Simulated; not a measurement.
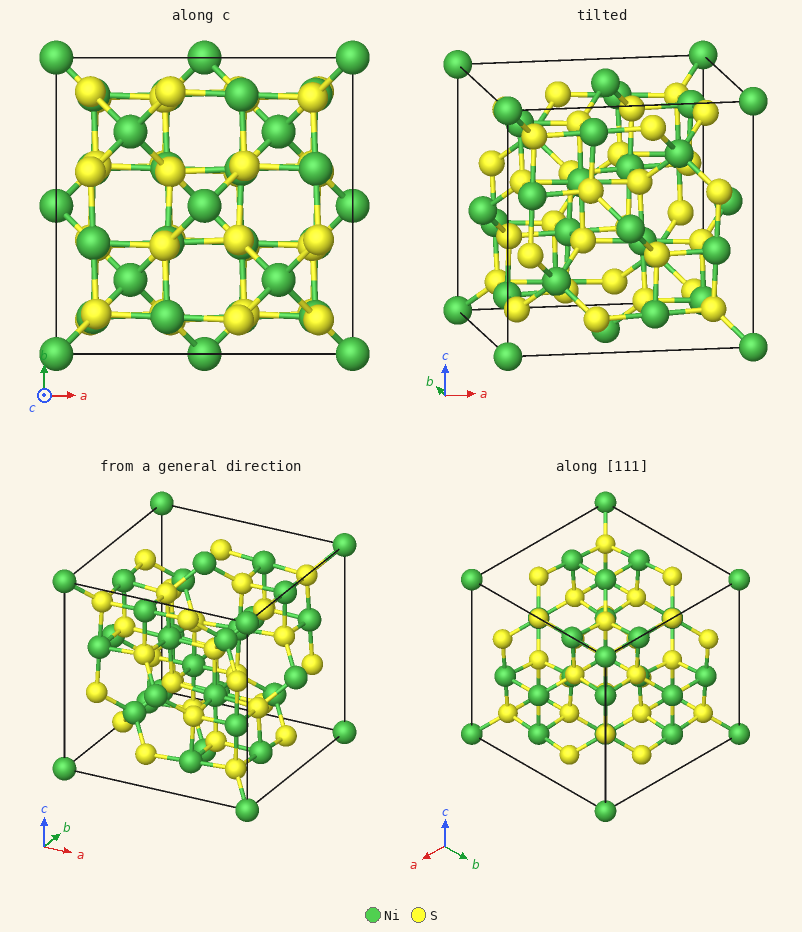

A ball-and-stick rendering, viewed along the c axis, slightly off an axis, from a general direction and along [111]. Atoms at the boundary of the conventional unit cell (the box) are drawn once for each face, edge or corner they touch.

The box has a = 9.46 Å, b = 9.46 Å, c = 9.46 Å, α = 90.00°, β = 90.00°, γ = 90.00°.

A stick is drawn for Ni–S up to 2.86 Å (cut-off distances).

The composition is Ni₃S₄.

### What lattice type does the structure have?

Face-centred cubic.

### How many neighbours does S have, and of what kind?

Each S has four Ni at about 2.2 to 2.3 Å.

### How do the bonded atoms link up through the crystal?

The bonds build a three-dimensional framework.

The initial geometry was a structure as deposited in the Crystallography Open Database. Earlier steps of the study may have refined or changed the cell and positions. It was set up as input for a calculation with the program.

Time and hardware: the run behind this (14 atoms in its input) lasted 0.57 s of wall time on 2 threads of Arm Neoverse V1. The host was shared, so the time is rough. The program was a development build.
